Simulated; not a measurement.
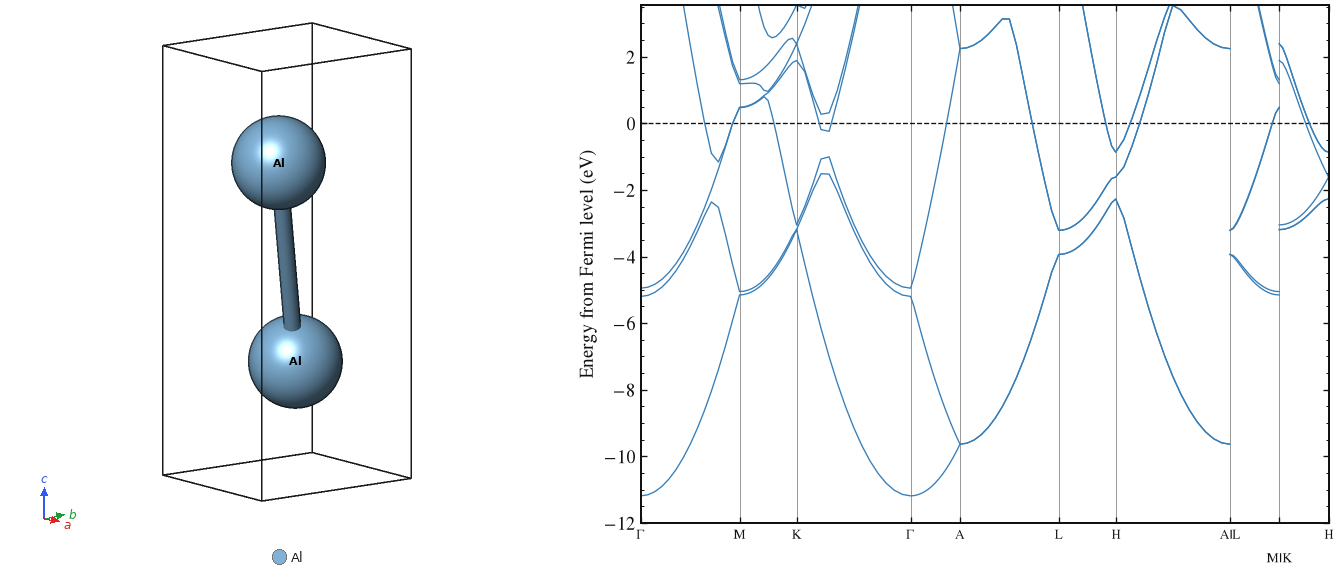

Band structure, beside the structure. Energies are counted from the Fermi level.

Structure: hcp Al, space group P6_3/mmc (No. 194), 2 atoms in the cell; a = 2.812 Å, c = 4.867 Å (hexagonal axes).

Method: PBEsol, built-in PAW, no spin polarisation, no spin-orbit coupling, 6×6×3 k mesh, 420 eV cutoff, Fermi-Dirac smearing of 0.05 eV.

> Metal, semiconductor or insulator?

A metal: bands cross the Fermi level along this path.

> Which levels at A lie nearest to the Fermi level?

At A the nearest levels lie 9.64 eV below and 2.24 eV above the Fermi level.

The k mesh is coarse (spacing up to 0.43 Å⁻¹), so the values aren't converged. The PAW data sets were made with another functional. This isn't the form of Al at room conditions, which is fcc. Bands are joined in order of energy, so crossings between the computed points show as kinks or gaps.

Cost: the PBEsol band structure behind this (2 atoms in its input) took 0.75 s of wall time on 2 threads of Arm Neoverse V1, with a peak memory of 0.25 GiB. The host was shared with other jobs. The program was a development build.
